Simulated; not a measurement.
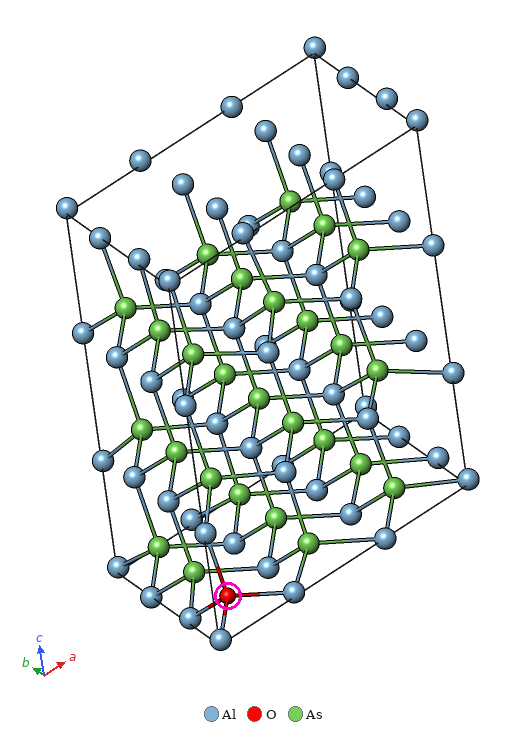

Shown here is a ball-and-stick view of the crystal, taken slightly off an axis. Lines trace the edges of the simulation cell.

Size of the cell: a = 12.01 Å, b = 12.01 Å, c = 12.01 Å, α = 60.00°, β = 60.00°, γ = 60.00°.

Bond cut-offs: Al–As up to 3.09 Å, Al–O up to 2.43 Å (cut-off distances).

The composition is Al27As26O.

**What kind of lattice is this?**

Face-centred cubic.

**What element is marked by the ring, and how is it coordinated?**

It is the only oxygen atom in the cell, bonded to four Al in a tetrahedral arrangement at about 2.2 Å.

**Which atoms are bonded to As?**

Four Al in a tetrahedral arrangement at about 2.4 to 2.5 Å.

**Describe the connectivity.**

The bonds build a three-dimensional framework.

Origin of the cell: a structure as deposited in the Crystallography Open Database, repeated into a supercell with a point defect put in. The atoms were relaxed in a fixed cell with the program, DFT, PBE, plane-wave PAW, scalar-relativistic.

Cost: the run behind this (54 atoms in its input) took 94 s on 4 threads of Arm Neoverse V2, with a peak memory of 5.3 GiB. Command: `dft run input.yaml --threads 4 --pin off --max-ram 8192MiB --backend cpu --events-out ev --progress --plain --runs-dir out`. The host was shared, and the program was a development build.
